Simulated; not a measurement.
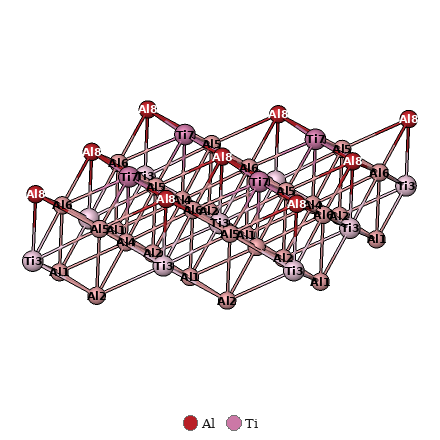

The system is H on a TiAl₃(110) slab cut from the I4/mmm phase, its upper half relaxed before the scan (8 atoms of substrate and one adsorbate in a 1 × 1 cell); the picture shows it without the atoms that are moved over the map. 
- H is moved over the surface cell at a fixed height above a rigid substrate; the origin of the map has the adsorbate above Al8; the height is held at 2.50 Å.
- Places are given modulo a cell vector. The map is drawn in real space over the plane of the surface.
- The grid has 6 × 6 points; 13 points were computed and 23 follow by symmetry.
- All energies are given in eV relative to the lowest grid point.
- The runs have no spin polarisation, so an open-shell adsorbate far from the surface lies too high. With one adsorbate in each 1 × 1 cell, its nearest image is 5.0 Å away, so neighbouring adsorbates interact. At a fixed height the lowest place need not be the adsorption site.
- All numbers below come from DFT PBE+D3(BJ), scalar-relativistic, plane waves, PAW. Settings: cutoff 420 eV, k-mesh 6×6×1, gaussian smearing 0.1 eV, no spin polarisation.

Range: position of H9 along the first surface vector from 0.000 to 0.833; position of H9 along the second surface vector from 0.000 to 0.833.

Question: What will the energy surface look like?

Answer: The lowest grid point is at the top site over a surface Ti atom, (3/6, 3/6) of the cell vectors. The highest grid point, (1/6, 2/6) of the cell vectors [nearest 1 Ti at 3.36 Å and 1 Al at 3.31 Å], lies 0.67 eV above the lowest. On the interpolated surface the easiest way out of the lowest well to its copy in the next cell or period passes a barrier of about 0.069 eV. At the lowest point the adsorbate has 1 Ti at 2.56 Å as nearest neighbours, at the highest 1 Ti at 3.36 Å and 1 Al at 3.31 Å.

```tsv
second ↓, first →	0/6	1/6	2/6	3/6	4/6	5/6
5/6	0.23	0.07	0.21	0.49	0.67	0.55
4/6	0.53	0.21	0.04	0.16	0.47	0.67
3/6	0.66	0.49	0.16	0.00	0.16	0.49
2/6	0.53	0.67	0.47	0.16	0.04	0.21
1/6	0.23	0.55	0.67	0.49	0.21	0.07
0/6	0.07	0.23	0.53	0.66	0.53	0.23
```

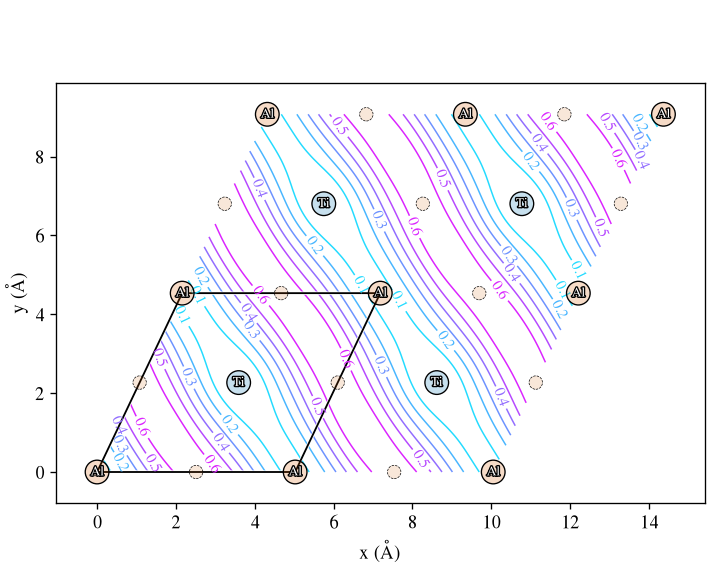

The picture shows contour lines labelled in eV, labelled circles for the atoms of the top layer and small ones for the second layer, the outline of one cell of the 2 × 2 shown. Between grid points the surface is interpolated.

Each point was launched as `dft run input.yaml --threads 1 --pin off --max-ram 3072MiB --backend cpu --events-out ev --progress --plain --runs-dir out`. Time for the 13 points that were run: 6.6 min on 1 thread of Arm Neoverse V1, on a shared host.

PAW datasets: the set soft_1.
